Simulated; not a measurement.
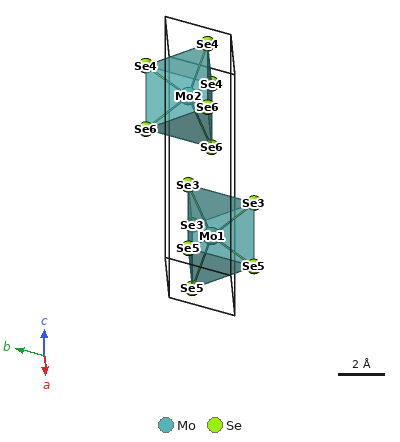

The input geometry of the first run (polyhedral view of the cell of the calculation, seen at an oblique angle; polyhedra are completed across the faces of the cell; atoms are numbered from 1 in the order of the input).

**From MoSe₂ to VSe₂**

System: MoSe₂ (6 atoms in the cell).
Method of the first run: DFT PBE+D3(BJ), scalar-relativistic, plane waves, PAW, spin-polarised.
System of the second run: VSe₂ (6 atoms in the cell).

On the first run: The structure was made by swapping elements on the sites of another compound; it need not be a known phase. On the second run: The structure was made by swapping elements on the sites of another compound; it need not be a known phase. It belongs to a series of runs on one base structure; here: W -> V on all its sites. Text and figures count atoms from 1; the logs count them from 0 in places.

## Input, the first run
```yaml
crystal:
  lattice:
    - [3.2349708091, 0.0, 0.0]
    - [-1.6174854046, 2.8015669012, 0.0]
    - [0.0, 0.0, 12.6208904975]
  atoms:
    - { symbol: Mo, position: [0.6666666667, 0.3333333333, 0.2500158208], spin: 1.0 }
    - { symbol: Mo, position: [0.3333333333, 0.6666666667, 0.7499841792], spin: 1.0 }
    - { symbol: Se, position: [0.3333333333, 0.6666666667, 0.3816757315] }
    - { symbol: Se, position: [0.6666666667, 0.3333333333, 0.8816436486] }
    - { symbol: Se, position: [0.3333333333, 0.6666666667, 0.1183563514] }
    - { symbol: Se, position: [0.6666666667, 0.3333333333, 0.6183242685] }
basis:
  ecutwfc: 420
kpoints:
  mp_grid: { grid: [6, 6, 2] }
hamiltonian:
  xc: pbe
  dispersion: d3bj
scf:
  occupations: { method: gaussian, width: 0.1 }
  lower_state_search: "off"
output:
  forces: true
  stress: true
  eigenvalues: true
  populations: true
magnetization:
  spin_polarized: true
```

Command:
```bash
dft run input.yaml --threads 1 --pin off --max-ram 2560MiB --backend cpu --events-out ev --progress --plain --runs-dir out
```

Hardware: 1 thread of AMD EPYC (Zen 3), 32 GiB of memory available, shared host.

## Output, shortened to warnings, some set-up lines, iterations and results (the first run)
```
WARN: the starting moments were not kept: the SCF closed with an absolute magnetisation of 7.3e-6 μB, where they sum to 2 μB in size (2 sites). That is at most 0.1 of that sum. Measured as dr2_m measures the in/out step, that magnetisation stands 2.0e-12 eV from none, at or under the dr2_threshold of 1.0e-7 eV: it is no larger than a step whose dr2_m would equal this threshold. The system may …
Basis set: ecut = 420 eV, 2287 PW (Γ), exchange–correlation on 48×48×180 points (8 copies of the dense FFT grid, shifted against one another)
Symmetry: 12 space group operations
k-points: 14 of 72
Initial density: superposition of atomic densities (chi_scale 0.1, normalization cell)
[...]
SCF iter   1: F=—  HF=-31796.597361 eV  |F-HF|=—  |Δ(HF+E_count)|=         —  Δρ=5.58e-2 (↑5.58e-2 ↓2.45e-2)  dr2=7.38e0  dr2_m=7.16e-1  M=0.001 μB ∫|m|=0.529 μB  β_m=0.30  …
SCF iter   2: F=—  HF=-31795.441841 eV  |F-HF|=—  |Δ(HF+E_count)|=    1.16e0  Δρ=3.06e-2 (↑3.06e-2 ↓1.84e-2)  dr2=1.63e0  dr2_m=3.63e-1  M=0.000 μB ∫|m|=0.474 μB  β_m=0.30  …
SCF iter   3: F=—  HF=-31795.190902 eV  |F-HF|=—  |Δ(HF+E_count)|=   2.51e-1  Δρ=1.70e-2 (↑1.70e-2 ↓1.57e-2)  dr2=6.92e-1  dr2_m=1.92e-1  M=0.000 μB ∫|m|=0.398 μB  β_m=0.30  …
SCF iter   4: F=—  HF=-31795.078101 eV  |F-HF|=—  |Δ(HF+E_count)|=   1.13e-1  Δρ=1.10e-2 (↑1.10e-2 ↓9.46e-3)  dr2=4.48e-2  dr2_m=1.04e-1  M=0.000 μB ∫|m|=0.320 μB  β_m=0.30  …
SCF iter   5: F=—  HF=-31795.092882 eV  |F-HF|=—  |Δ(HF+E_count)|=   1.48e-2  Δρ=8.16e-3 (↑6.86e-3 ↓8.16e-3)  dr2=1.21e-2  dr2_m=5.69e-2  M=0.000 μB ∫|m|=0.259 μB  β_m=0.30  …
[... 6 lines ...]
SCF iter  12: F=—  HF=-31795.120082 eV  |F-HF|=—  |Δ(HF+E_count)|=   7.14e-6  Δρ=7.31e-6 (↑5.74e-6 ↓7.31e-6)  dr2=2.84e-7  dr2_m=8.11e-9  M=0.000 μB ∫|m|=0.000 μB  β_m=0.77  …
SCF iter  13: F=-31795.120082 eV  HF=-31795.120082 eV  |F-HF|=1.08e-7  |Δ(HF+E_count)|=   4.09e-8  Δρ=3.90e-6 (↑3.52e-6 ↓3.90e-6)  dr2=9.15e-8  dr2_m=3.59e-9  M=-0.000 μB …
SCF iter  14: F=-31795.120082 eV  HF=-31795.120082 eV  |F-HF|=3.66e-9  |Δ(HF+E_count)|=   1.37e-7  Δρ=9.04e-7 (↑9.04e-7 ↓9.02e-7)  dr2=1.87e-9  dr2_m=5.43e-10  M=-0.000 μB …
SCF iter  15: F=-31795.120082 eV  HF=-31795.120082 eV  |F-HF|=4.37e-11  |Δ(HF+E_count)|=   4.50e-9  Δρ=1.31e-7 (↑1.31e-7 ↓1.25e-7)  dr2=5.87e-11  dr2_m=9.49e-12  M=-0.000 μB …
SCF 1 converged in 15 iterations: F = -31795.120082 eV  dr2 = 5.87e-11
SCF converged after 15 iterations
Magnetization: -0.0000 μB (46.0000 up, 46.0000 down)
Absolute magnetization: 0.0000 μB (∫|ρ↑−ρ↓|, with the PAW one-centre terms)
Spin contamination: 0.0000 ħ² per cell (⟨S²⟩ above its minimum at these occupations)
Per-site moments (μB) at R_I (Å): [(-7.186735049639771e-7, 1.0312053245338424), (-7.186735050539246e-7, 1.0312053245338426), (5.201278276928286e-7, 1.0312068516398674), (5.194250771870501e-7, 1.0312053245338426), (5.194250769826221e-7, 1.0312053245338424), (5.201278277339261e-7, 1.0312068516398674)]
Free energy (F): -31795.120082 eV
Harris-Foulkes:  -31795.120082 eV  (|F-HF|=4.37e-11)
Internal energy: -31795.120082 eV  (E = F + TS)
E sigma→0 (E₀):  -31795.120082 eV
Fermi energy:    13.853606 eV
--- Per-component energies (eV) ---
  E_band       = -1539.196364
  E_kinetic    = 1366.347107
  E_local      = -11268.766893  (includes V_loc(G=0)·N_el)
  E_nonlocal   = -2095.743056
  E_hartree    = 5364.605840
  E_xc         = -788.853969
  E_vxc        = -857.636100  (∫ρ·V_xc dr)
  E_paw        = -14048.203955  (= ΣΔE_a)
  E_vpaw       = 587.393345  (= ΣTr[D̂ρ^β])
  E_aug_tail   = -0.002344  (compensation charges beyond the density's cutoff)
  E_ewald      = -10321.524110
  E_disp       = -2.978701  (pairwise vdW)
  E_smearing   = -0.000000  (= −TS)
  E_closure    = 0.000000  (closes the sum)
  Σ components = -31795.120082   (vs F -31795.120082, Δ=0.00e0)
--- Forces (eV/Å), atoms counted from 1 ---
  atom   1  Mo    -0.00000000    -0.00000000    -0.00004061
  atom   2  Mo     0.00000000     0.00000000     0.00004061
  atom   3  Se     0.00000000     0.00000000     0.45284224
  atom   4  Se    -0.00000000     0.00000000     0.45337440
  atom   5  Se     0.00000000    -0.00000000    -0.45337440
  atom   6  Se    -0.00000000    -0.00000000    -0.45284224
  max |Σ_I F_I| component: 2.89e-18 eV/Å
--- Stress (GPa, compression-positive) ---
        4.642251       0.000000       0.000000
        0.000000       4.642251       0.000000
        0.000000       0.000000       4.660736
  P = ⅓ Tr σ = 4.6484 GPa (46.484 kbar)
--- Löwdin populations: 6 sites ---
  site symbol       q [e]    m [muB]
     0     Mo     13.7997    -0.0000
     1     Mo     13.7997    -0.0000
     2     Se     16.0146     0.0000
     3     Se     16.0147     0.0000
     4     Se     16.0147     0.0000
     5     Se     16.0146     0.0000
  spilling = 0.003717 (of n_electrons = 92.000000)
```

The input of the second run differs as follows (lines with − go, lines with + come):
```diff
-    - [3.2349708091, 0.0, 0.0]
-    - [-1.6174854046, 2.8015669012, 0.0]
-    - [0.0, 0.0, 12.6208904975]
+    - [3.2294515576, 0.0, 0.0]
+    - [-1.6147257788, 2.7967870892, 0.0]
+    - [0.0, 0.0, 12.5993577319]
-    - { symbol: Mo, position: [0.6666666667, 0.3333333333, 0.2500158208], spin: 1.0 }
-    - { symbol: Mo, position: [0.3333333333, 0.6666666667, 0.7499841792], spin: 1.0 }
+    - { symbol: V, position: [0.6666666667, 0.3333333333, 0.2500158208], spin: 2.0 }
+    - { symbol: V, position: [0.3333333333, 0.6666666667, 0.7499841792], spin: 2.0 }
```

How does the second run compare with the first run?

The total energies belong to different systems, so their difference says nothing on which is more stable or more accurate. The gap of 0.76 eV on the mesh closes. The net moment of the cell goes from 0.00 to 1.64 μB. The pressure goes from 4.65 to −0.72 GPa. The largest force goes from 0.453 to 0.675 eV/Å. The volume per atom goes from 19.06 to 18.97 Å³. The SCF takes 18 iterations against 15.

## Output, shortened to warnings, some set-up lines, iterations and results (the second run)
```
Basis set: ecut = 420 eV, 2287 PW (Γ), exchange–correlation on 48×48×180 points (8 copies of the dense FFT grid, shifted against one another)
Symmetry: 12 space group operations
k-points: 14 of 72
Initial density: superposition of atomic densities (chi_scale 0.1, normalization cell, long waves kept (reshape's long-wave potential 0.10 eV rms))
[...]
SCF iter   1: F=—  HF=-27716.698803 eV  |F-HF|=—  |Δ(HF+E_count)|=         —  Δρ=1.36e-1 (↑7.83e-2 ↓1.36e-1)  dr2=1.28e2  dr2_m=1.27e0  M=1.521 μB ∫|m|=2.870 μB  β_m=0.30  …
SCF iter   2: F=—  HF=-27710.602514 eV  |F-HF|=—  |Δ(HF+E_count)|=    6.10e0  Δρ=8.35e-2 (↑8.35e-2 ↓2.50e-2)  dr2=9.65e0  dr2_m=1.68e0  M=1.501 μB ∫|m|=2.202 μB  β_m=0.30  …
SCF iter   3: F=—  HF=-27709.272438 eV  |F-HF|=—  |Δ(HF+E_count)|=    1.33e0  Δρ=3.83e-2 (↑3.83e-2 ↓2.43e-2)  dr2=6.34e0  dr2_m=6.29e-1  M=1.581 μB ∫|m|=2.327 μB  β_m=0.30  …
SCF iter   4: F=—  HF=-27708.597732 eV  |F-HF|=—  |Δ(HF+E_count)|=   6.75e-1  Δρ=4.41e-2 (↑2.89e-2 ↓4.41e-2)  dr2=7.81e0  dr2_m=8.81e-2  M=1.766 μB ∫|m|=2.681 μB  β_m=1.00  …
SCF iter   5: F=—  HF=-27707.914592 eV  |F-HF|=—  |Δ(HF+E_count)|=   6.83e-1  Δρ=1.30e-2 (↑1.30e-2 ↓6.83e-3)  dr2=5.91e-1  dr2_m=2.63e-2  M=1.734 μB ∫|m|=2.459 μB  β_m=0.30  …
[... 9 lines ...]
SCF iter  15: F=—  HF=-27707.861598 eV  |F-HF|=—  |Δ(HF+E_count)|=   3.85e-6  Δρ=2.29e-5 (↑2.29e-5 ↓1.18e-5)  dr2=2.82e-6  dr2_m=3.76e-8  M=1.644 μB ∫|m|=2.085 μB  β_m=0.97  …
SCF iter  16: F=—  HF=-27707.861598 eV  |F-HF|=—  |Δ(HF+E_count)|=   1.10e-7  Δρ=1.60e-5 (↑1.60e-5 ↓4.30e-6)  dr2=7.81e-7  dr2_m=4.10e-8  M=1.644 μB ∫|m|=2.085 μB  β_m=0.88  …
SCF iter  17: F=-27707.861598 eV  HF=-27707.861598 eV  |F-HF|=4.69e-10  |Δ(HF+E_count)|=   3.05e-8  Δρ=2.39e-6 (↑2.39e-6 ↓1.81e-6)  dr2=5.89e-9  dr2_m=4.23e-9  M=1.644 μB …
SCF iter  18: F=-27707.861598 eV  HF=-27707.861598 eV  |F-HF|=7.39e-10  |Δ(HF+E_count)|=   7.99e-9  Δρ=5.56e-7 (↑5.56e-7 ↓3.94e-7)  dr2=1.99e-9  dr2_m=1.11e-10  M=1.644 μB …
SCF 1 converged in 18 iterations: F = -27707.861598 eV  dr2 = 1.99e-9
SCF converged after 18 iterations
Magnetization: 1.6443 μB (45.8222 up, 44.1778 down)
Absolute magnetization: 2.0773 μB (∫|ρ↑−ρ↓|, with the PAW one-centre terms)
Spin contamination: 0.0465 ħ² per cell (⟨S²⟩ above its minimum at these occupations)
Per-site moments (μB) at R_I (Å): [(0.7364468595397586, 1.029445963524573), (0.7364468595397583, 1.0294459635245725), (-0.037747046654331005, 1.02944748802517), (-0.0377463413666183, 1.0294459635245725), (-0.03774634136661833, 1.029445963524573), (-0.03774704665433068, 1.0294474880251703)]
Free energy (F): -27707.861598 eV
Harris-Foulkes:  -27707.861598 eV  (|F-HF|=7.39e-10)
Internal energy: -27707.847984 eV  (E = F + TS)
E sigma→0 (E₀):  -27707.854791 eV
Entropy (-TS):   -0.013614 eV (-2.269 meV/atom)
Fermi energy:    11.259399 eV
--- Per-component energies (eV) ---
  E_band       = -1754.750231
  E_kinetic    = 1149.967429
  E_local      = -11504.444147  (includes V_loc(G=0)·N_el)
  E_nonlocal   = -2473.121123
  E_hartree    = 5659.946421
  E_xc         = -680.062308
  E_vxc        = -726.636088  (∫ρ·V_xc dr)
  E_paw        = -9871.066380  (= ΣΔE_a)
  E_vpaw       = 479.595783  (= ΣTr[D̂ρ^β])
  E_aug_tail   = -0.001921  (compensation charges beyond the density's cutoff)
  E_ewald      = -9986.289048
  E_disp       = -2.776907  (pairwise vdW)
  E_smearing   = -0.013614  (= −TS)
  E_closure    = -0.000000  (closes the sum)
  Σ components = -27707.861598   (vs F -27707.861598, Δ=0.00e0)
--- Forces (eV/Å), atoms counted from 1 ---
  atom   1  V      0.00000000    -0.00000000     0.00010337
  atom   2  V     -0.00000000     0.00000000    -0.00010337
  atom   3  Se    -0.00000000     0.00000000    -0.67514976
  atom   4  Se    -0.00000000    -0.00000000    -0.67452940
  atom   5  Se     0.00000000     0.00000000     0.67452940
  atom   6  Se     0.00000000    -0.00000000     0.67514976
  max |Σ_I F_I| component: 1.11e-16 eV/Å
--- Stress (GPa, compression-positive) ---
        1.898610      -0.000000       0.000000
       -0.000000       1.898610      -0.000000
        0.000000      -0.000000      -5.955262
  P = ⅓ Tr σ = -0.7193 GPa (-7.193 kbar)
--- Löwdin populations: 6 sites ---
  site symbol       q [e]    m [muB]
     0      V     12.4067     0.9429
     1      V     12.4067     0.9429
     2     Se     16.1954    -0.0702
     3     Se     16.1954    -0.0702
     4     Se     16.1954    -0.0702
     5     Se     16.1954    -0.0702
  spilling = 0.004499 (of n_electrons = 90.000000)
```

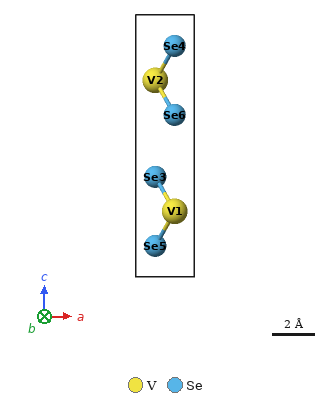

The input structure of the second run (ball-and-stick view of the cell of the calculation, along the b axis; atoms are numbered from 1 in the order of the input).

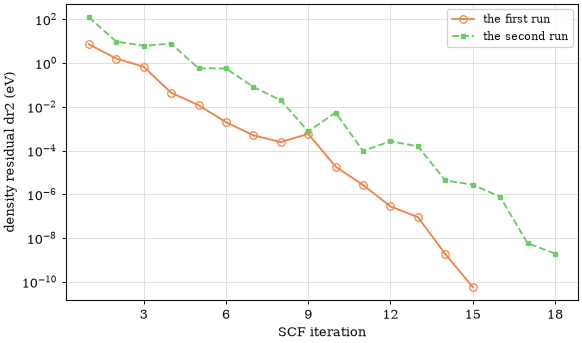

Convergence of the two runs: density residual dr2 against the SCF iteration. The first run takes 15 iterations in all, and the second run takes 18.

## The two runs side by side

```tsv
quantity	the first run	the second run
outcome	converged	converged
free energy per atom (eV)	−5299.1867	−4617.9769
energy per atom, smearing taken to zero (eV)	−5299.1867	−4617.9758
gap on the mesh (eV)	0.76	0.00
net moment of the cell (μB)	0.00	1.64
absolute moment of the cell (μB)	0.00	2.08
pressure (GPa)	4.65	−0.72
volume per atom (Å³)	19.06	18.97
largest force (eV/Å)	0.453	0.675
SCF iterations	15	18
irreducible k-points	14	14
plane waves at Γ	2287	2287
wall time (shared host)	13 s	15 s
```

For the first run: Warnings: starting moments were lost or changed.
